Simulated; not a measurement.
**Single-point calculation of WSi6 (part 1 of 2)**

WSi6 (slab, 7 atoms in the cell), computed with DFT PBEsol, scalar-relativistic, plane waves, PAW, spin-polarised.

The structure derives from a Materials Project entry. It belongs to a series of runs on one base structure; here: W lifted by +2.00 A from its best place. Figures and captions count atoms from 1; the log counts them from 0 in places.

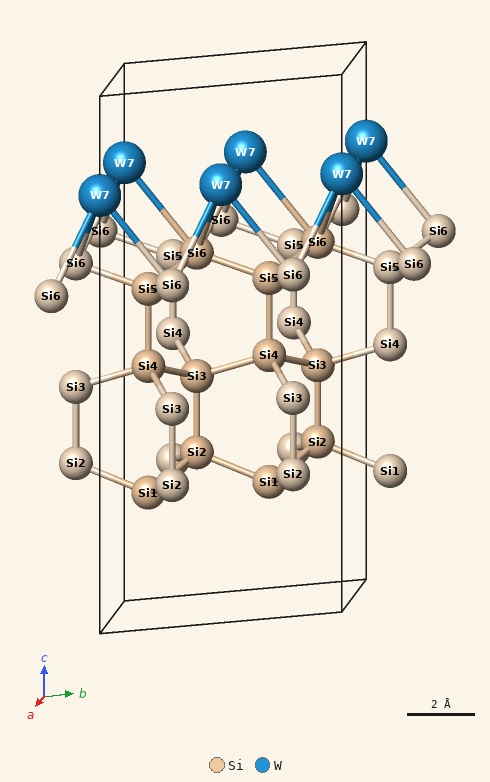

**Figure 1.** The input geometry (ball-and-stick view of the 1 × 2 repeat of the cell, with the vacuum cut short, seen slightly off an axis; neighbours outside the cell are drawn fainter; atoms are numbered from 1 in the order of the input). An atom can appear more than once, as a periodic image.

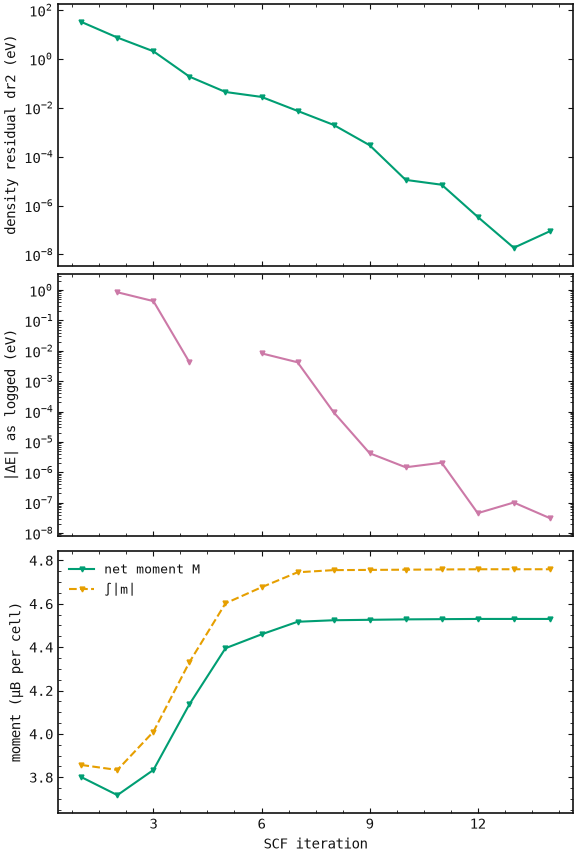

**Figure 2.** Convergence of the self-consistent field: density residual dr2, size of the energy change and magnetic moment against the SCF iteration. The residual comes down, with one marked jump up, by a factor of about 5, at step 14. The net moment goes from 3.8 to 4.5 μB per cell.

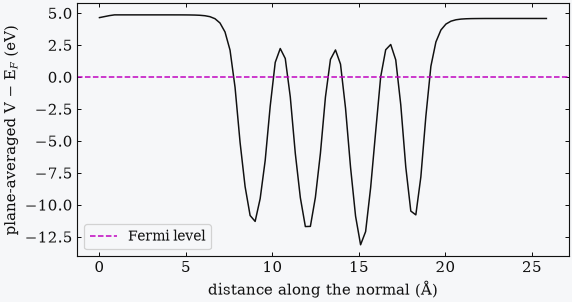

**Figure 3.** Plane average of the electrostatic potential energy of an electron across the cell, from the Fermi level. The vacuum level lies 4.58 eV above the Fermi level on the upper side and 4.86 eV on the lower.

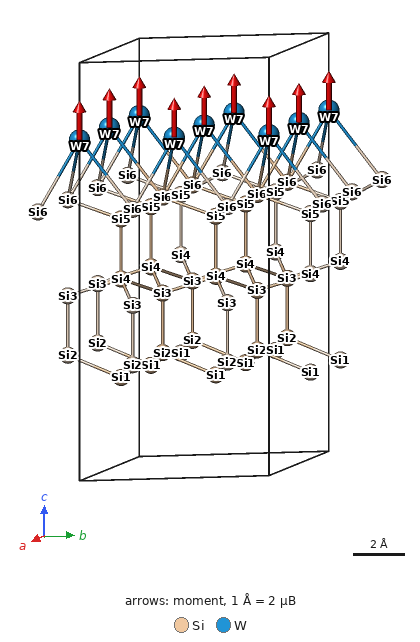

**Figure 4.** Magnetic moments of the sites as red arrows (ball-and-stick view of the 2 × 2 repeat of the cell, with the vacuum cut short, seen slightly off an axis; neighbours outside the cell are drawn fainter; atoms are numbered from 1 in the order of the input); small moments hardly show. The run is collinear, so the axis drawn is arbitrary. Site moments: W7 (3.16 μB); Si1 (0.19 μB). They are counted near the atoms and needn't add up to the moment of the cell.

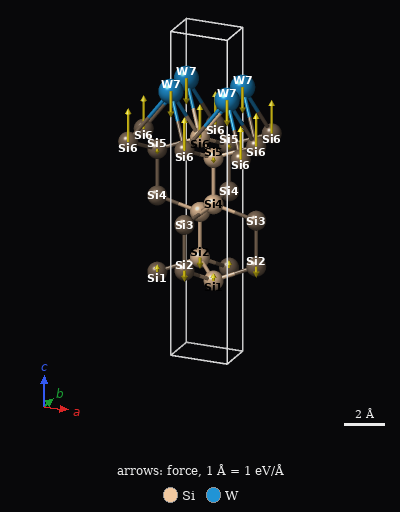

**Figure 5.** Forces on the atoms as yellow arrows (ball-and-stick view of the cell of the calculation, with the vacuum cut short, seen slightly off an axis; neighbours outside the cell are drawn fainter; atoms are numbered from 1 in the order of the input); the smallest are left out. The largest act on Si6 (1.73 eV/Å); W7 (1.36 eV/Å); Si2 (0.57 eV/Å). The geometry is not a stationary point of this energy.

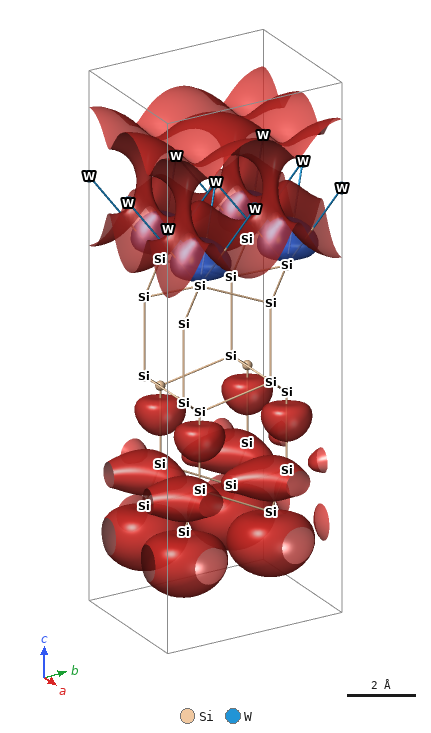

**Figure 6.** Isosurfaces of the spin density (up minus down) at +0.015 (red) and −0.015 e/Å³ (blue), seen slightly off an axis. Sticks mark near contacts. The largest spin moments sit on W: +3.2 μB in one cell of 7 atoms: a single local moment. The cell of the calculation (7 atoms) carries 4.5 μB net. In a PAW calculation such maps are meaningful between the atoms, not at the nuclei.

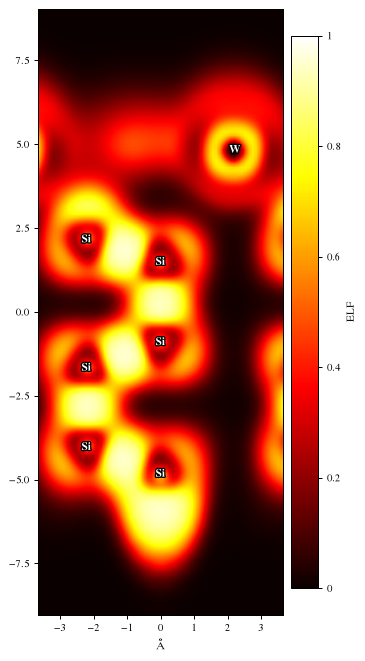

**Figure 7.** Electron localisation function on the (110) plane of the calculation cell, a cut from vacuum to vacuum. Si–Si (2.31 Å): the ELF peaks at about 0.95 between the atoms, as expected for localised, shared-pair bonding. The strong features right at W lie inside the PAW spheres (semicore, d or f shells) and say nothing about bonding.

These pictures come from the run below.

Input
```yaml
crystal:
  lattice:
    - [3.8248883545, 0.0, 0.0]
    - [-1.9124441773, 3.3124504817, 0.0]
    - [0.0, 0.0, 26.1211317213]
  atoms:
    - { symbol: Si, position: [0.6666666667, 0.3333333333, 0.325407034] }
    - { symbol: Si, position: [0.3333333333, 0.6666666667, 0.3559122531] }
    - { symbol: Si, position: [0.3333333333, 0.6666666667, 0.44646421] }
    - { symbol: Si, position: [0.6666666667, 0.3333333333, 0.4756407863] }
    - { symbol: Si, position: [0.6666666667, 0.3333333333, 0.5672640819] }
    - { symbol: Si, position: [0.3333333333, 0.6666666667, 0.592936641] }
    - { symbol: W, position: [1.0, 1.0, 0.6952458869], spin: 4.0 }
basis:
  ecutwfc: 420
kpoints:
  mp_grid: { grid: [9, 9, 1] }
hamiltonian:
  xc: pbesol
scf:
  occupations: { method: gaussian, width: 0.05 }
output:
  forces: true
  stress: true
  eigenvalues: true
  populations: true
  write_density: true
  write_potential: true
  elf: true
  volumetric_format: npy
magnetization:
  spin_polarized: true
efield:
  axis: 3
  dipole_correction: true
  ramp_width: 0.04
```

Launch command:
```bash
dft run input.yaml --threads 1 --pin off --max-ram 2560MiB --backend cpu --events-out ev --progress --plain --runs-dir out
```

What the program printed
```
Engine: dft, aarch64-unknown-linux-gnu
Pseudopotentials: kind: paw
Pseudopotential: Si, paw, valence charge 4, recommended cutoff 420 eV (normal), Si.paw
Pseudopotential: W, paw, valence charge 14, recommended cutoff 420 eV (normal), W.paw
Functional definition: PBEsol
  exchange = pbesol_x
  correlation = pbesol_c
Crystal: 7 atoms, lattice volume = 330.948 Å³
Basis set: ecut = 420 eV, 6459 PW (Γ), exchange–correlation on 54×54×360 points (8 copies of the dense FFT grid, shifted against one another)
Bands: 28, of which v1, the nominal top of the filled ones, is band 19 counted from 1 (18 counted from 0)
Symmetry: 6 space group operations
k-points: 12 of 81 (time reversal used)
Non-local potential: Si, projectors of the file, l = 0: 2, l = 1: 2, l = 2: 2
Non-local potential: W, projectors of the file, l = 0: 3, l = 1: 2, l = 2: 2, l = 3: 1
PAW form: soft (Blöchl's): semilocal exchange-correlation on the pseudo side does not see the compensation charge
PAW frozen core: Si, regenerated for the run's functional, and the local potential with it (the file was generated under x = pbe(κ = 0.804, μ = 0.2195149727645171), c = pbe(β = 0.06672455060314922))
PAW frozen core: W, regenerated for the run's functional, and the local potential with it (the file was generated under x = pbe(κ = 0.804, μ = 0.2195149727645171), c = pbe(β = 0.06672455060314922))
PAW one-centre angular grid: Si, 110 points (default); XC on 64 Gauss nodes
PAW one-centre angular grid: W, 590 points (default); XC on 64 Gauss nodes
Initial density: superposition of atomic densities (neutral atoms: chi_scale 0, normalization atom)
Starting moments: Σ|m| = 4 μB on 1 of 7 sites
Initial wavefunctions: pseudopotential atomic-orbital guess
Functional: x = pbesol(κ = 0.804, μ = 0.12345679012345678), c = pbesol(β = 0.046)
```

Cost: the PBEsol single point behind this (7 atoms in its input) needed 36 s of wall time on one thread of Arm Neoverse V2, with a peak memory of 0.59 GiB. The host was shared with other jobs. The program was a development build.
